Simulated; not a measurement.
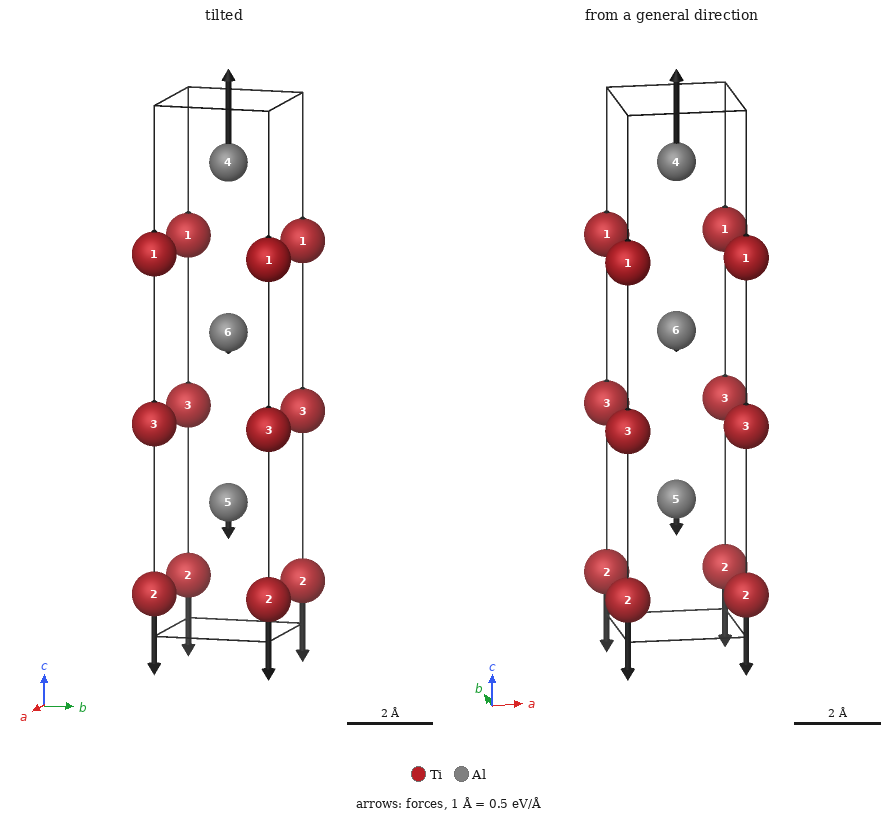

Shown here is a spheres-only view of the crystal, taken slightly off an axis and from a general direction. The edges of the simulation cell are marked. The arrows are the computed forces on the atoms.

System: TiAl. The numbers come from DFT PBE, scalar-relativistic, plane waves, PAW, using cutoff 420 eV, Brillouin-zone sampling on a 21×21×5 mesh, Gaussian smearing of 0.15 eV, no spin polarisation.

Judging by the arrows, is the geometry relaxed?

No. The atoms still feel forces of up to about 0.91 eV/Å, far above a usual threshold of 0.01 to 0.03 eV/Å.

On which atom is the force largest?

Al4, about 0.91 eV/Å.

It derives from a structure as deposited in the Crystallography Open Database. The crystal was then opened or pressed together across a cut. It went into a calculation with the program.

Time and hardware: a run of the PBE single point behind this (6 atoms in its input) took 27 s of wall time on 2 threads of Arm Neoverse V1, with a peak memory of 0.67 GiB. The host was shared with other jobs. The program was a development build.
